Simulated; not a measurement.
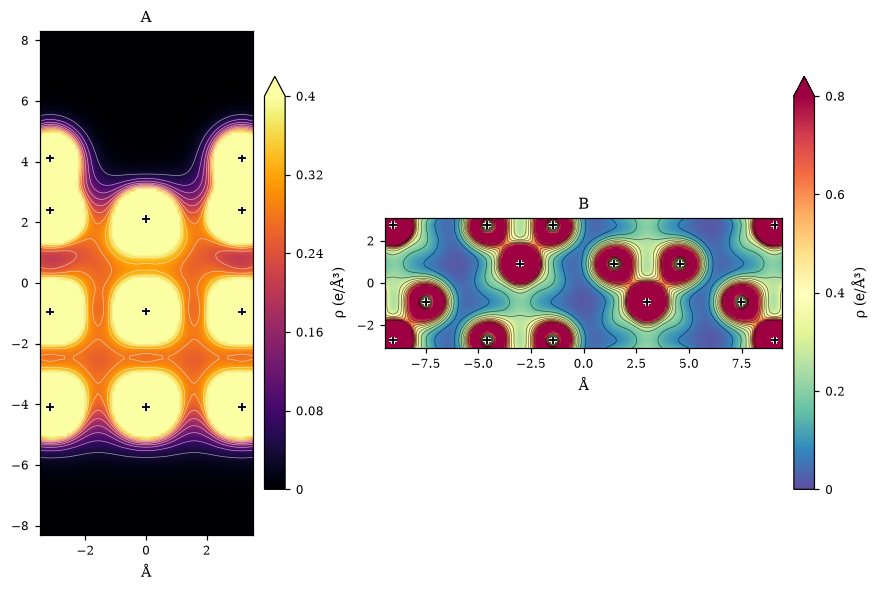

The valence pseudo-density of 2 systems, each on a plane through atoms (crosses mark nuclei in the plane).

Computed with DFT PBE+D3(BJ), scalar-relativistic, plane waves, PAW.

System 1: W10N (slab), the (110) plane of the calculation cell, a cut from vacuum to vacuum. Relaxed with some atoms held in place (force components of up to 1.5 eV/Å remain on those); computed without spin polarisation.

System 2: WS2, the (110) plane of the conventional cell. Space group R3m.

```cif
data_structure
_symmetry_space_group_name_H-M 'P 1'
_symmetry_Int_Tables_number 1
_cell_length_a 3.1571
_cell_length_b 3.1571
_cell_length_c 18.1168
_cell_angle_alpha 90.000
_cell_angle_beta 90.000
_cell_angle_gamma 120.000
_cell_volume 156.38
loop_
_atom_site_label
_atom_site_type_symbol
_atom_site_fract_x
_atom_site_fract_y
_atom_site_fract_z
_atom_site_occupancy
W1 W 0.00000 0.00000 0.00066 1
W2 W 0.66667 0.33333 0.33399 1
W3 W 0.33333 0.66667 0.66732 1
S1 S 0.00000 0.00000 0.24721 1
S2 S 0.66667 0.33333 0.58054 1
S3 S 0.33333 0.66667 0.91388 1
S4 S 0.33333 0.66667 0.08750 1
S5 S 0.00000 0.00000 0.42083 1
S6 S 0.66667 0.33333 0.75417 1
```

**Match each panel to its system.**

Panel A is system 1, W10N: the plane holds W and N. W–N (1.71 Å): ρ is about 2.1 e/Å³ halfway. Panel B is system 2, WS2: the plane holds W and S. W–S (2.41 Å): ρ at the midpoint is about 0.63 e/Å³.

Wall times: PBE+D3(BJ) cell relaxation (3 atoms), 2.5 min on one thread of Arm Neoverse N1; PBE+D3(BJ) relaxation (11 atoms), 2.8 min on 2 threads of Intel Xeon Platinum 8375C (Ice Lake). Launch command of the longer: `dft run input.yaml --threads 2 --pin off --max-ram 5120MiB --backend cpu --events-out ev --progress --plain --runs-dir out`. This isn't a like-for-like benchmark. The hosts were shared, and the program was a development build.
